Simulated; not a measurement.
# CsFe2As2 (I4/mmm): a series of runs, part 2 of 3

The steps go on from the part before.

**3. Relaxation of cell and atoms, PBEsol, collinear spin, ferromagnetic start, target pressure 2 GPa, at which the enthalpy is minimised**

Contents of input.yaml:

```yaml
crystal:
  lattice:
    - [-1.8358357573, 1.8358357573, 8.0064421533]
    - [1.8358357573, -1.8358357573, 8.0064421533]
    - [1.8358357573, 1.8358357573, -8.0064421533]
  atoms:
    - { symbol: Cs, position: [0.0, 0.0, 0.0] }
    - { symbol: As, position: [0.34436788, 0.34436788, 0.0] }
    - { symbol: As, position: [0.65563212, 0.65563212, 0.0] }
    - { symbol: Fe, position: [0.25, 0.75, 0.5], spin: 3.0 }
    - { symbol: Fe, position: [0.75, 0.25, 0.5], spin: 3.0 }
hamiltonian:
  xc: pbesol
  pseudopotentials: { kind: paw }
magnetization:
  spin_polarized: true
kpoints:
  mp_grid: { grid: [10, 10, 10] }
scf:
  occupations: { method: fermi_dirac, width: 0.05 }
output:
  forces: true
  stress: true
  eigenvalues: true
  write_density: true
  write_potential: true
  elf: true
  volumetric_format: npy
relax:
  f_tol: 0.01
  max_steps: 40
  cell: { stress_tol: 0.05, p_target: 2.0 }
```

Potentials or basis: built-in PAW.

Command:

```sh
dft run input.yaml --threads 2 --pin off --max-ram 5632MiB --backend cpu --events-out ev --progress --plain --runs-dir out
```

It took 9.2 min on 2 threads of Arm Neoverse N1, shared host; peak memory 1 GiB.

The run converged. Its results:

| Quantity | Value |
| --- | --- |
| Free energy | -24111.1070 eV |
| Relaxed volume | 20.04 Å³/atom |
| Relaxed cell | a = 7.913 Å, b = 7.913 Å, c = 7.913 Å, α = 153.25°, β = 153.25°, γ = 38.19° |
| Space group after relaxing (to 0.05 Å) | I4/mmm (No. 139) |
| Energy change on relaxing (the enthalpy is what falls) | -24.1 meV/atom |
| Ionic steps | 6 |
| Pressure after relaxing | 2.0 GPa |
| Largest force after relaxing | 0.005 eV/Å |
| Band gap on the k mesh | none (metal or under the smearing width) |
| Net moment | 1.59 μB per cell |
| Absolute moment | 2.17 μB per cell |
| Site moments | Cs -0.02; As -0.06; Fe +0.90 μB |

Forces in eV/Å, atoms in the order of the input:
```
Cs   0.000  0.000  0.000
As   0.000  0.000 -0.005
As   0.000  0.000  0.005
Fe   0.000  0.000  0.000
Fe   0.000  0.000  0.000
```

The path:
| step | energy change (eV) | largest force (eV/Å) | volume (Å³) |
| --- | --- | --- | --- |
| 1 | 0.0000 | 0.9409 | 107.94 |
| 2 | -0.0997 | 0.5112 | 101.51 |
| 3 | -0.1061 | 0.0481 | 99.32 |
| 4 | -0.1183 | 0.0034 | 100.00 |
| 5 | -0.1214 | 0.0052 | 100.20 |
| 6 | -0.1203 | 0.0050 | 100.20 |

Final structure:
```
Cs As Fe
1.0
    -1.83038    1.83038    7.47728
     1.83038   -1.83038    7.47728
     1.83038    1.83038   -7.47728
Cs As Fe
1 2 2
Direct
  0.00000 0.00000 0.00000
  0.34373 0.34373 0.00000
  0.65627 0.65627 0.00000
  0.25000 0.75000 0.50000
  0.75000 0.25000 0.50000
```

Levels at points of the mesh, in eV from the Fermi level:
Spin up:
| k point | band 32 | band 33 | band 34 | band 35 | band 36 | band 37 | band 38 | band 39 | band 40 | band 41 |
| --- | --- | --- | --- | --- | --- | --- | --- | --- | --- | --- |
| (0.00, 0.00, 0.00) | -1.06 | -0.93 | -0.46 | 0.09 | 0.09 | 0.57 | 1.34 | 2.17 | 3.02 | 3.25 |
| (0.00, 0.00, -0.50) | -2.14 | -2.07 | -1.81 | -1.14 | -0.87 | -0.73 | -0.73 | 0.86 | 1.12 | 2.92 |
| (0.00, -0.50, 0.00) | -1.69 | -1.51 | -1.43 | -1.16 | -1.08 | 0.92 | 1.34 | 2.26 | 2.53 | 3.06 |
| (-0.50, -0.50, -0.50) | -0.96 | -0.46 | -0.39 | -0.38 | 0.21 | 0.21 | 0.57 | 2.35 | 2.80 | 2.80 |
Spin down:
| k point | band 32 | band 33 | band 34 | band 35 | band 36 | band 37 |
| --- | --- | --- | --- | --- | --- | --- |
| (0.00, 0.00, 0.00) | -0.72 | -0.40 | 0.76 | 0.79 | 0.79 | 1.30 |
| (0.00, 0.00, -0.50) | -1.61 | -1.57 | -1.44 | -0.17 | 0.02 | 0.31 |
| (0.00, -0.50, 0.00) | -0.97 | -0.63 | -0.52 | -0.44 | -0.42 | 1.41 |
| (-0.50, -0.50, -0.50) | -0.44 | -0.28 | -0.02 | 0.76 | 0.89 | 0.89 |

Axes a, b and c in the maps are those of the conventional cell.

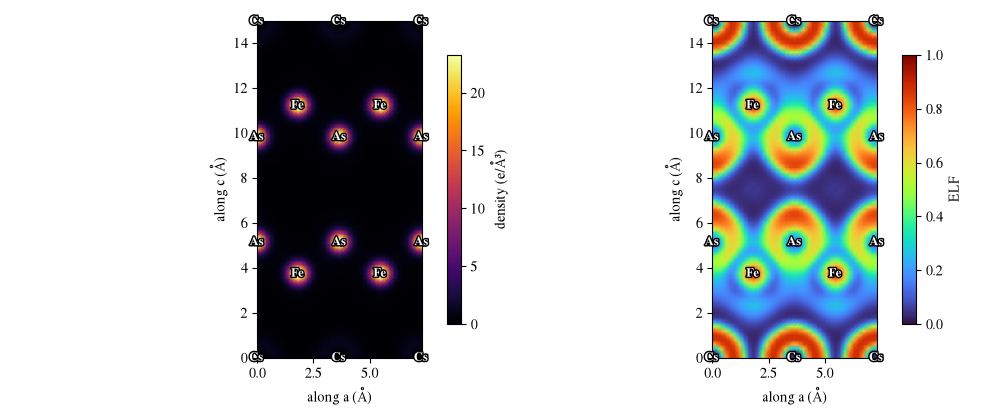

Density (left) and ELF (right) in the ac plane at y = 0.000 (fractional), which holds Cs and As and Fe. Only atoms in the plane are labelled; the density scale stops at 23.26 e/Å³. Both are smooth PAW fields of the valence electrons: close to the nuclei they are not physical.

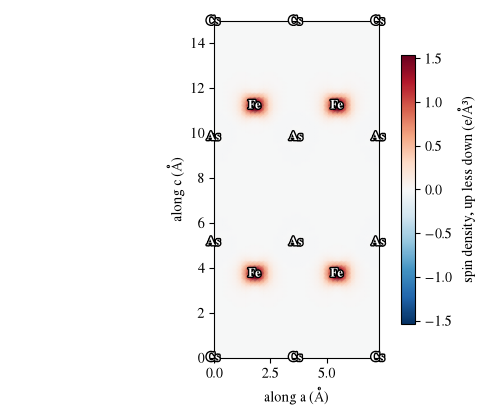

Spin density in the ac plane at y = 0.000 (fractional), which holds Cs and As and Fe.

ELF peaks at 0.84 beside As, off the lines to its neighbours, 1.2 Å from As.

Caveat: the plane-wave basis is chosen anew once the cell has moved, so the energies of steps on either side of that aren't comparable; only a ferromagnetic start was run, and an antiferromagnetic order may lie lower in energy; the PAW data sets come from PBE, with cores solved anew for the run's functional, which leaves a small shift of forces and pressure. The run has no spin-orbit coupling, so splittings on Cs are missing.

[end of part 2 of 3]
